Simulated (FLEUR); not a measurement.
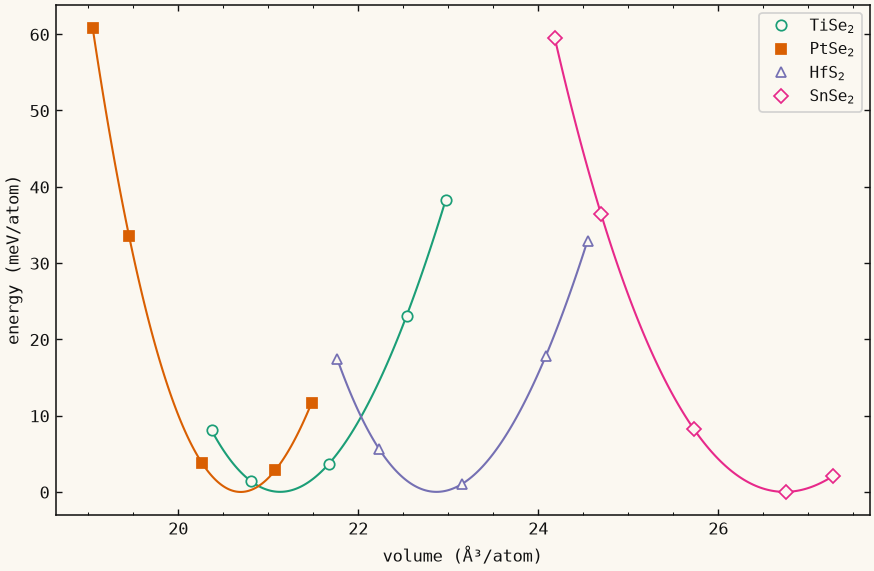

The picture above shows the energy against volume, with one curve for each compound, for HfS₂, PtSe₂, SnSe₂ and TiSe₂ (all in space group P-3m1 (No. 164)).

Method: all-electron LAPW DFT, no spin polarisation; energies at scaled volumes of the given cell, shape and fractions fixed, counted from the fit's minimum, third-order Birch-Murnaghan fit (FLEUR MaX-R8.1 (later development tree)). Level: WC.

| setting | value |
| --- | --- |
| occupations | Fermi–Dirac |
| smearing width | 0.05 eV |
| potentials | all electron |

Settings that differ: TiSe2: k mesh 9×9×5; PtSe2: k mesh 8×8×5; HfS2: k mesh 8×8×5; SnSe2: k mesh 8×8×5.

Q: Order the curves by fitted equilibrium volume, smallest first.

A: PtSe₂ 20.694, TiSe₂ 21.131, HfS₂ 22.869, SnSe₂ 26.737 Å³/atom.

Q: Order the curves by fitted bulk modulus, smallest first.

A: SnSe₂ 64.3, TiSe₂ 88.5, HfS₂ 96.6, PtSe₂ 132.0 GPa.

Keep in mind: spin-orbit coupling left out, heavy elements (PtSe2); the atomic fractions, and in a volume scan the shape, are frozen while scaling, which makes layered, chain and framework solids too stiff.
